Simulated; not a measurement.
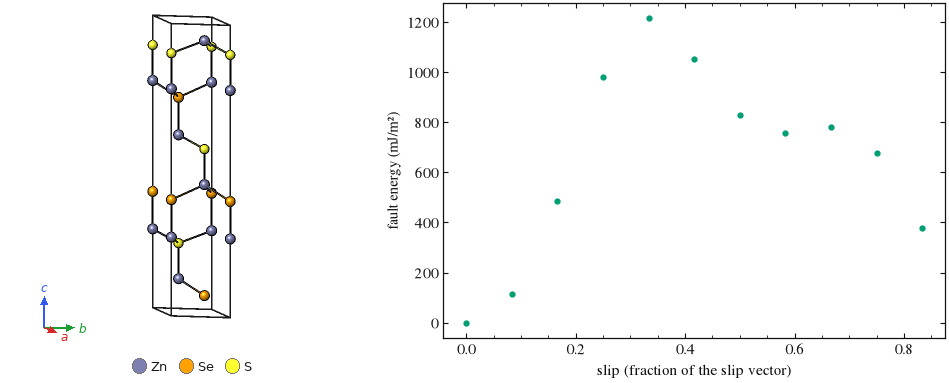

The plot gives the computed fault energy against slip for Zn₂SeS, space group R3m (No. 160). The cell is drawn beside the plot.

Starting cell:
```yaml
crystal:
  lattice:
    - [-1.94200, -3.36364, 0.00000]
    - [1.94200, -3.36364, 0.00000]
    - [0.00000, 0.00000, 19.05179]
  atoms:
    - { symbol: Zn, position: [0.00000, 0.00000, 0.77696] }
    - { symbol: Zn, position: [0.33333, 0.33333, 0.11030] }
    - { symbol: Zn, position: [0.66667, 0.66667, 0.44363] }
    - { symbol: Zn, position: [0.00000, 0.00000, 0.26932] }
    - { symbol: Zn, position: [0.33333, 0.33333, 0.60266] }
    - { symbol: Zn, position: [0.66667, 0.66667, 0.93599] }
    - { symbol: Se, position: [0.00000, 0.00000, 0.39740] }
    - { symbol: Se, position: [0.33333, 0.33333, 0.73073] }
    - { symbol: Se, position: [0.66667, 0.66667, 0.06407] }
    - { symbol: S, position: [0.00000, 0.00000, 0.89851] }
    - { symbol: S, position: [0.33333, 0.33333, 0.23185] }
    - { symbol: S, position: [0.66667, 0.66667, 0.56518] }
```

Computed with an electronic-structure code: rigid slide of a crystal across a plane by tilting cell vector c, one fault a cell, unrelaxed, by plane-wave density functional theory with PAW datasets, free energies less that of the undisturbed cell; scalar-relativistic. Level: PBEsol, no spin polarisation.

wave cutoff 420 eV; k mesh 8×8×2; occupations Gaussian; smearing width 0.05 eV; k shift (0, 0, 0) (mesh steps); start relaxed; height of the cut 0 (fraction of cell vector c); slip vector (1, 1) (multiples of cell vectors a and b).

Q: How high is the barrier to slip, and is there a metastable fault?

A: The highest fault energy among the points, a lower bound to the barrier to rigid slip along this vector, is 1210 mJ/m² at slip 0.333; a local minimum of 756 mJ/m² at slip 0.583 lies on this line, which needn't make it a metastable fault.

Q: What does the calculation give for the spacing at cut?

A: 2.44 Å.

Cost: 11 of the runs behind this (PBEsol single point; inputs of 12 atoms) took 16 to 49 s of wall time each (median 36 s), on 2 threads of AMD EPYC 7B13 (Zen 3). Launch command: `dft run input.yaml --threads 2 --pin off --max-ram 5120MiB --backend cpu --events-out ev --progress --plain --runs-dir out`. The hosts were shared, so the times are rough. The program was a development build.
